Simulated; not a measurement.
**Single-point calculation of W**

The run: single-point calculation of W (P1, 8 atoms in the cell). Method and program: DFT PBEsol, scalar-relativistic, plane waves, PAW, no spin polarisation.

The structure derives from an entry of the Crystallography Open Database. It belongs to a series of runs on one base structure; here: all atoms moved at random (sigma 0.06 A a component), cell strained at random (sigma 0.01). Figures and captions count atoms from 1; the log counts them from 0 in places.

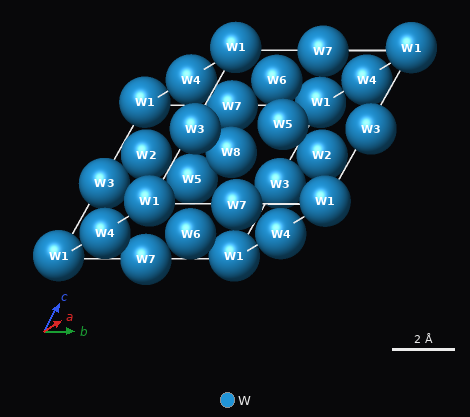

Figure 1. The structure (spheres-only view of the cell of the calculation, set on other vectors, seen at an oblique angle; atoms are numbered from 1 in the order of the input). An atom can appear more than once, as a periodic image.

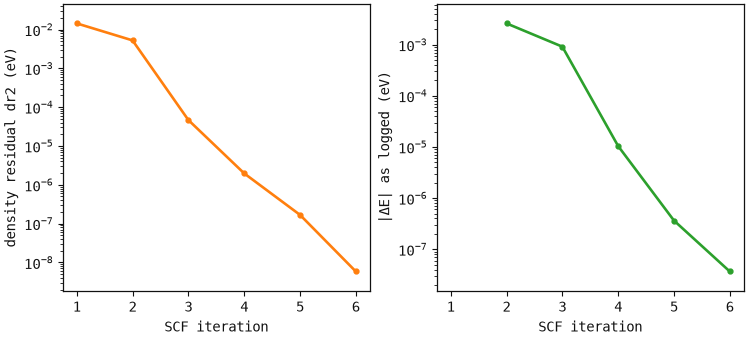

Figure 2. Convergence of the self-consistent field: density residual dr2 and size of the energy change against the SCF iteration. The residual falls at every step.

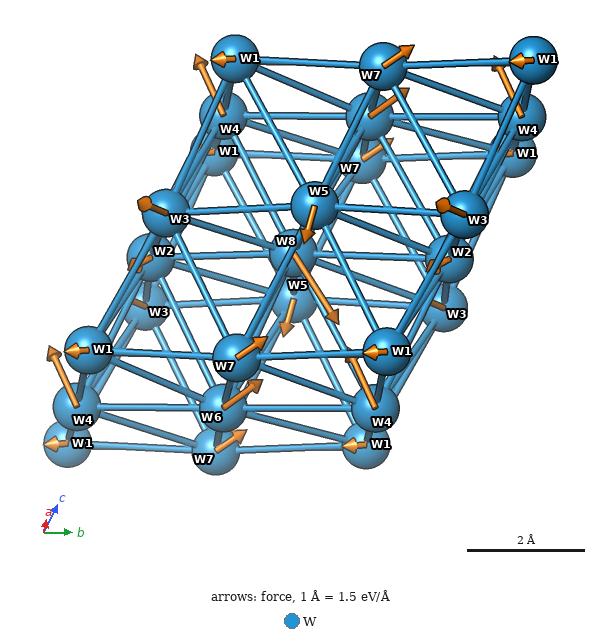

Figure 3. Forces on the atoms as orange arrows (ball-and-stick view of the cell of the calculation, set on other vectors, seen at an oblique angle; atoms are numbered from 1 in the order of the input). The largest act on W8 (2.22 eV/Å); W4 (1.94 eV/Å); W6 (1.40 eV/Å); W3 (1.36 eV/Å), among others. The geometry is not a stationary point of this energy.

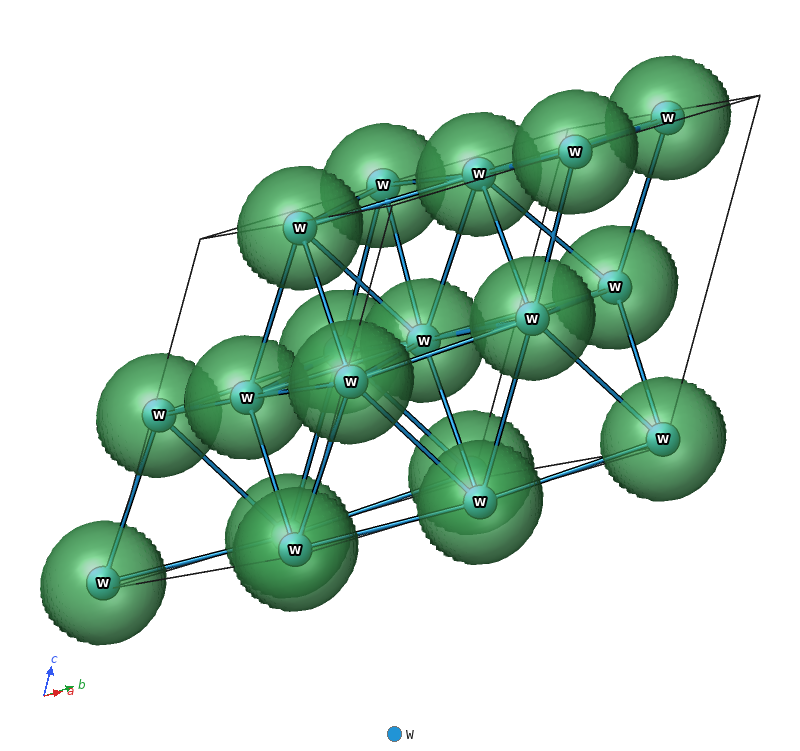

Figure 4. Isosurface of the valence charge density (pseudo) at 1 e/Å³ (green), seen at an oblique angle. Sticks mark near contacts. The outline is the cell set on symmetry axes. At this value the density breaks into separate islands; it holds about 65 % of the electrons treated as valence (semicore included). It is pinched off along the W–W (2.69 Å), W–W (2.73 Å), W–W (2.77 Å) and W–W (2.82 Å) contacts. On the grid the lowest density along these lines, outside the cores, is 0.46 e/Å³ (W–W, 2.69 Å), 0.42 e/Å³ (W–W, 2.73 Å), 0.41 e/Å³ (W–W, 2.77 Å) and 0.38 e/Å³ (W–W, 2.82 Å). Core electrons are frozen (PAW), so the fields are smoothed inside the atomic spheres.

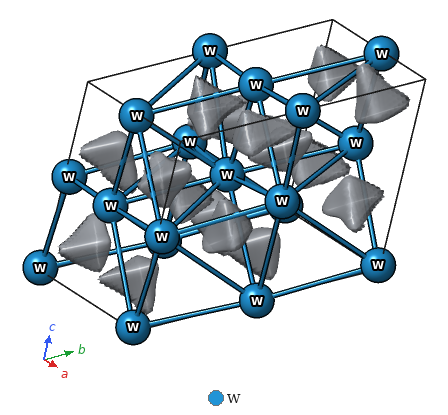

Figure 5. Isosurface of the electron localisation function at 0.45 (grey), seen slightly off an axis. Core shells and regions of very low density are left out. Sticks mark near contacts. The outline is the cell set on symmetry axes. Along the contacts the grid gives the following. W–W (2.69 Å): the ELF is about 0.40 at the midpoint, as expected for nearly free electrons, as in a simple metal. W–W (2.73 Å): the ELF is about 0.40 at the midpoint, which marks nearly free electrons, as in a simple metal.

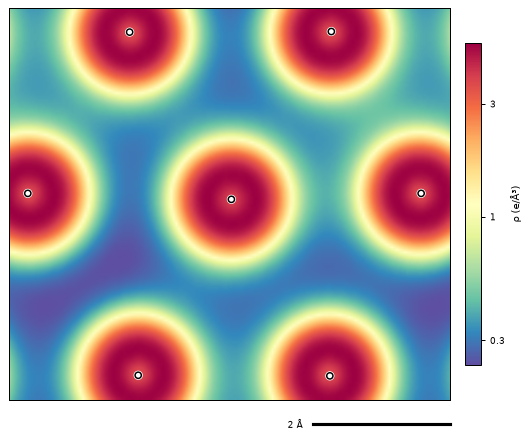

Figure 6. Valence electron density on the (100) plane of the conventional cell. Circles mark the nuclei in the plane (W). The section cuts through W sites. W–W (2.69 Å): ρ at the midpoint is about 0.46 e/Å³. W–W (2.76 Å): ρ at the midpoint is about 0.41 e/Å³. W–W (2.76 Å): the density is about 0.41 e/Å³ at the midpoint. W–W (2.84 Å): the density is about 0.35 e/Å³ at the midpoint. W–W (2.84 Å): ρ at the midpoint is about 0.35 e/Å³. Away from the nuclei the density in this plane falls to 0.24 e/Å³ at its lowest.

The input and output of the run follow.

Input file:
```yaml
crystal:
  lattice:
    - [-0.0013662935, 4.0787062899, 4.1011027212]
    - [4.0569156967, 0.0494423593, 4.0502940684]
    - [4.0858706004, 4.0568525407, 0.0204874556]
  atoms:
    - { symbol: W, position: [0.0073619094, 0.0077583451, 0.0055499216] }
    - { symbol: W, position: [-0.0014905421, -0.0091208723, 0.5109845175] }
    - { symbol: W, position: [-0.0219301894, 0.5087409662, 0.0036976503] }
    - { symbol: W, position: [-0.0075606601, 0.5025069774, 0.4850618515] }
    - { symbol: W, position: [0.4937775047, 0.0238065011, 0.0003363466] }
    - { symbol: W, position: [0.5021312199, -0.0135843739, 0.491994918] }
    - { symbol: W, position: [0.4992029589, 0.4934378226, 0.0036933335] }
    - { symbol: W, position: [0.5285077987, 0.4864546337, 0.498681461] }
basis:
  ecutwfc: 420
kpoints:
  mp_grid: { grid: [10, 10, 10] }
hamiltonian:
  xc: pbesol
scf:
  occupations: { method: gaussian, width: 0.15 }
output:
  forces: true
  stress: true
  eigenvalues: true
  write_density: true
  write_potential: true
  elf: true
  volumetric_format: npy
```

Command:
```bash
dft run input.yaml --threads 2 --pin off --max-ram 5120MiB --backend cpu --events-out ev --progress --plain --runs-dir out
```

Log:
```
Engine: dft, x86_64-unknown-linux-gnu
Pseudopotentials: kind: paw
Pseudopotential: W, paw, valence charge 14, recommended cutoff 420 eV (normal), W.paw
Functional definition: PBEsol
  exchange = pbesol_x
  correlation = pbesol_c
Crystal: 8 atoms, lattice volume = 133.851 Å³
Basis set: ecut = 420 eV, 2663 PW (Γ), exchange–correlation on 80×80×80 points (8 copies of the dense FFT grid, shifted against one another)
Bands: 68, of which v1, the nominal top of the filled ones, is band 56 counted from 1 (55 counted from 0)
Symmetry: 1 space group operations
Space group: P1 (ITA 1), of the structure as read, at distance tolerance 5.1e-5 Å
k-points: 504 of 1000 (time reversal used)
Non-local potential: W, projectors of the file, l = 0: 3, l = 1: 2, l = 2: 2, l = 3: 1
PAW form: soft (Blöchl's): semilocal exchange-correlation on the pseudo side does not see the compensation charge
PAW frozen core: W, regenerated for the run's functional, and the local potential with it (the file was generated under x = pbe(κ = 0.804, μ = 0.2195149727645171), c = pbe(β = 0.06672455060314922))
PAW one-centre angular grid: W, 590 points (default); XC on 64 Gauss nodes
Initial density: superposition of atomic densities (neutral atoms: chi_scale 0, normalization atom), corrected by the library's trained network
Initial wavefunctions: pseudopotential atomic-orbital guess
Functional: x = pbesol(κ = 0.804, μ = 0.12345679012345678), c = pbesol(β = 0.046)
SCF iter   1: F=—  HF=-82048.002120 eV  |F-HF|=—  |Δ(HF+E_count)|=         —  Δρ=4.18e-3  dr2=1.44e-2  ethr=1.77e-3  ⟨swp⟩=4.3  Hψ=124399  notcnv=0
preconditioner: auto → Kerker (q_TF=auto, 2.648 Å⁻¹)  [metal: Δε(μ)=0.001 eV  Ē_g=4.474 eV  σ=0.150 eV  W_gap=0.00  n_scr=50 (ndim 8)  ℏωp=22.2 eV  f_vac=0.000  D(μ)=10.06/eV (n_scr^D=112)]
SCF iter   2: F=—  HF=-82047.999519 eV  |F-HF|=—  |Δ(HF+E_count)|=   2.60e-3  Δρ=2.46e-3  dr2=5.25e-3  ethr=1.29e-5  ⟨swp⟩=1.2  Hψ=40105  notcnv=0
SCF iter   3: F=—  HF=-82047.998607 eV  |F-HF|=—  |Δ(HF+E_count)|=   9.12e-4  Δρ=2.24e-4  dr2=4.66e-5  ethr=4.69e-6  ⟨swp⟩=2.0  Hψ=44385  notcnv=0
SCF iter   4: F=—  HF=-82047.998597 eV  |F-HF|=—  |Δ(HF+E_count)|=   1.04e-5  Δρ=4.65e-5  dr2=1.97e-6  ethr=4.16e-8  ⟨swp⟩=3.0  Hψ=67350  notcnv=0
SCF iter   5: F=—  HF=-82047.998596 eV  |F-HF|=—  |Δ(HF+E_count)|=   3.64e-7  Δρ=1.21e-5  dr2=1.68e-7  ethr=1.76e-9  ⟨swp⟩=2.1  Hψ=42870  notcnv=0
SCF iter   6: F=-82047.998596 eV  HF=-82047.998596 eV  |F-HF|=2.50e-9  |Δ(HF+E_count)|=   3.68e-8  Δρ=2.09e-6  dr2=5.85e-9  ethr=8.93e-11  ⟨swp⟩=13.1  Hψ=221877  notcnv=0
SCF 1 converged in 6 iterations: F = -82047.998596 eV  dr2 = 5.85e-9
  greatest PAW one-centre occupation: 1.000 electrons in one spin orbital (limit 2), on the W atom at site 0 (counted from 0), in its partial waves of l = 0
SCF converged after 6 iterations
Free energy (F): -82047.998596 eV
Harris-Foulkes:  -82047.998596 eV  (|F-HF|=2.50e-9)
Internal energy: -82047.885111 eV  (E = F + TS)
E sigma→0 (E₀):  -82047.941854 eV
Entropy (-TS):   -0.113485 eV (-14.186 meV/atom)
Fermi energy:    20.658200 eV
--- Per-component energies (eV) ---
  E_band       = -804.417822
  E_kinetic    = 3587.186216
  E_local      = -5174.129963  (includes V_loc(G=0)·N_el)
  E_nonlocal   = 27.329308
  E_hartree    = 1835.461552
  E_xc         = -2114.521196
  E_vxc        = -1899.749222  (∫ρ·V_xc dr)
  E_paw        = -67487.788352  (= ΣΔE_a)
  E_vpaw       = -1015.977365  (= ΣTr[D̂ρ^β])
  E_aug_tail   = -0.000494  (compensation charges beyond the density's cutoff)
  E_ewald      = -12723.196518
  E_core_change = 1.774337  (= ΣΔE_core)
  E_smearing   = -0.113485  (= −TS)
  E_closure    = 0.000000  (closes the sum)
  Σ components = -82047.998596   (vs F -82047.998596, Δ=0.00e0)
--- Forces (eV/Å), atoms counted from 1 ---
  atom   1  W     -0.65306096     0.00526365     0.28191140
  atom   2  W     -0.57152112     0.63112970    -0.43780887
  atom   3  W     -0.74056050    -0.49607854     1.03272217
  atom   4  W      0.17047519     1.63251089     1.04218966
  atom   5  W     -0.70280631    -0.46188218    -0.64793689
  atom   6  W      1.34400227     0.40390614     0.03094110
  atom   7  W      0.93242422    -0.23709251     0.34057929
  atom   8  W      0.22104785    -1.47775817    -1.64259838
  max |Σ_I F_I| component: 1.04e-6 eV/Å
--- Stress (GPa, compression-positive) ---
      -10.142439       1.029315      -1.216712
        1.029315     -11.440054       0.258176
       -1.216712       0.258177      -9.221975
  P = ⅓ Tr σ = -10.2682 GPa (-102.682 kbar)
--- Band table (eV; the first three rows and the last of 504) ---
  k-point 0: bands = ["-52.9384", "-52.8435", "-52.8368", "-52.8321", "-52.8263", "-52.8046", "-52.7954", "-52.7881", "-17.7411", "-17.7372", "-17.7237", "-17.7117", "-17.6672", "-17.6492", "-17.6429", "-17.0484", "-17.0344", "-17.0204", "-17.0119", "-16.9961", "-16.9796", "-16.7947", "-16.7851", "-16.7744", "-16.7588", "-16.7545", "-16.7490", "-16.7377", "-16.7248", "-16.6239", "-16.6168", "-16.5779", "11.7646", "15.1242", "15.1538", "15.1697", "15.2009", "15.2851", "15.2929", "15.3014", "16.2421", "16.2756", "16.2890", "19.6680", "19.7310", "19.7632", "19.7740", "19.8632", "19.9388", "19.9748", "19.9966", "20.0470", "20.1110", "20.2604", "21.2216", "21.2266", "21.3068", "21.4370", "22.9943", "23.1176", "23.5120", "23.5721", "23.6377", "25.2702", "25.3684", "25.3725", "25.4419", "25.4873"]
  k-point 1: bands = ["-52.9359", "-52.8438", "-52.8379", "-52.8316", "-52.8261", "-52.8055", "-52.7965", "-52.7879", "-17.7301", "-17.7258", "-17.7026", "-17.6989", "-17.6549", "-17.6363", "-17.6292", "-17.0684", "-17.0350", "-17.0218", "-17.0069", "-16.9948", "-16.9817", "-16.8117", "-16.7958", "-16.7862", "-16.7649", "-16.7569", "-16.7492", "-16.7409", "-16.7319", "-16.6365", "-16.6252", "-16.5886", "11.8730", "15.1496", "15.2121", "15.2422", "15.2654", "15.3663", "15.3786", "15.3951", "16.2861", "16.3499", "16.3749", "19.5243", "19.6143", "19.7167", "19.7929", "19.8785", "19.9442", "20.0034", "20.0275", "20.0813", "20.1698", "20.2932", "20.9513", "21.0213", "21.1663", "21.3068", "22.8721", "22.9594", "23.1170", "23.2395", "23.3385", "25.1408", "25.2033", "25.3067", "25.3497", "25.4126"]
  k-point 2: bands = ["-52.9288", "-52.8476", "-52.8390", "-52.8299", "-52.8251", "-52.8080", "-52.7991", "-52.7878", "-17.7017", "-17.6939", "-17.6685", "-17.6328", "-17.6208", "-17.6014", "-17.5914", "-17.1133", "-17.0550", "-17.0246", "-17.0046", "-16.9869", "-16.9703", "-16.8610", "-16.8407", "-16.8039", "-16.7841", "-16.7801", "-16.7597", "-16.7450", "-16.7370", "-16.6951", "-16.6320", "-16.6044", "12.1893", "15.0835", "15.4412", "15.4614", "15.4978", "15.5816", "15.6160", "15.6717", "16.4434", "16.5553", "16.6204", "19.1591", "19.2466", "19.3697", "19.6913", "19.8678", "20.0675", "20.1722", "20.2318", "20.2533", "20.3629", "20.3860", "20.4381", "20.5536", "20.7719", "20.9244", "22.1179", "22.2077", "22.2939", "22.9183", "23.0639", "24.6362", "24.6984", "24.7450", "24.8377", "25.0478"]
  k-point 503: bands = ["-52.8994", "-52.8796", "-52.8328", "-52.8252", "-52.8187", "-52.8142", "-52.8023", "-52.7934", "-17.5891", "-17.5770", "-17.5740", "-17.5552", "-17.5229", "-17.5203", "-17.2854", "-17.1984", "-17.1464", "-17.0800", "-17.0595", "-17.0497", "-16.9999", "-16.9451", "-16.9127", "-16.8959", "-16.8845", "-16.8652", "-16.8362", "-16.8213", "-16.7010", "-16.6736", "-16.6667", "-16.6301", "13.8579", "13.9919", "16.2583", "16.3168", "16.3535", "16.3891", "16.4447", "16.4652", "17.5555", "17.6659", "17.7008", "17.8248", "17.9370", "18.0374", "18.7822", "19.1545", "19.5359", "19.6075", "19.6789", "19.8346", "19.9020", "19.9405", "20.2944", "20.4080", "20.6690", "20.7765", "21.6432", "21.8318", "22.0386", "22.1141", "22.2602", "22.4868", "23.0614", "23.1807", "23.3648", "23.5512"]
```

Results in brief:

| quantity | value |
| --- | --- |
| outcome | converged |
| space group (tolerance 0.01 Å) | P1 (1) |
| electrons treated | 112 |
| free energy | −82047.9986 eV |
| Fermi energy | 20.658 eV |
| gap on the k-point mesh | none (metallic) |
| pressure | −10.27 GPa |
| largest force (length of the vector) | 2.221 eV/Å |
| hardware | 2 threads of AMD EPYC (Zen 3), 32 GiB of memory available, shared host |
| wall time | 3.7 min (CPU time 7.3 min) |
| peak memory | 2.8 GiB |

Notes:

Spin–orbit coupling is left out, which matters for W. The cell is under a tension of 10.3 GPa at this level, so it is not at its equilibrium volume.
